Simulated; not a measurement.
System: Ge, space group Fmmm (No. 69).

Starting cell:
```xyz
8
Lattice="-2.6121 -2.8511 0.0000 2.6121 -2.8511 0.0000 0.0000 0.0000 9.8734" Properties=species:S:1:pos:R:3 pbc="T T T"
Ge    0.0000    0.0000    3.8325
Ge    0.0000   -2.8511    8.7692
Ge    0.0000    0.0000    8.2495
Ge    0.0000   -2.8511    3.3128
Ge    0.0000   -1.2959    1.1043
Ge    0.0000   -4.1470    6.0410
Ge    0.0000   -4.4063    1.1043
Ge    0.0000   -1.5552    6.0410
```

Method: rigid slide of a crystal across a plane by tilting cell vector c, one fault a cell, unrelaxed, by plane-wave density functional theory with PAW datasets, free energies less that of the undisturbed cell; scalar-relativistic. Level: PBEsol, no spin polarisation.

wave cutoff 420 eV; k mesh 12×12×5; occupations Gaussian; smearing width 0.15 eV; k shift (0, 0, 0) (mesh steps); start relaxed; height of the cut 0 (fraction of cell vector c); slip vector (1, 1) (multiples of cell vectors a and b).

Describe the result: the fault energy and shear traction against slip. The slip takes the values 0.0000, 0.1667, 0.3333, 0.5000.

The highest fault energy among the points, a lower bound to the barrier to rigid slip along this vector, is 617 mJ/m² at slip 0.333; a local minimum shows at slip 0.5 or so, which may mark a metastable fault. The shear traction goes from 0.00 GPa at slip 0.0000 to −0.07 GPa at 0.5000, not monotonically, with a high of 6.77 GPa at 0.1667 and a low of −3.63 GPa at 0.3333.

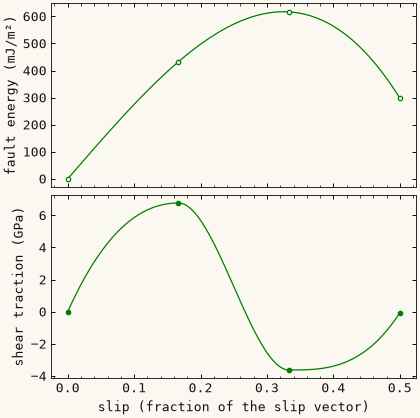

Time and hardware: 4 of the runs behind this (PBEsol single point; inputs of 8 atoms) took 28 s to 2 min of wall time each, on 2 threads of Arm Neoverse V2. Launch command: `dft run input.yaml --threads 2 --pin off --max-ram 5120MiB --backend cpu --events-out ev --progress --plain --runs-dir out`. The hosts were shared, so the times are rough. The program was a development build.
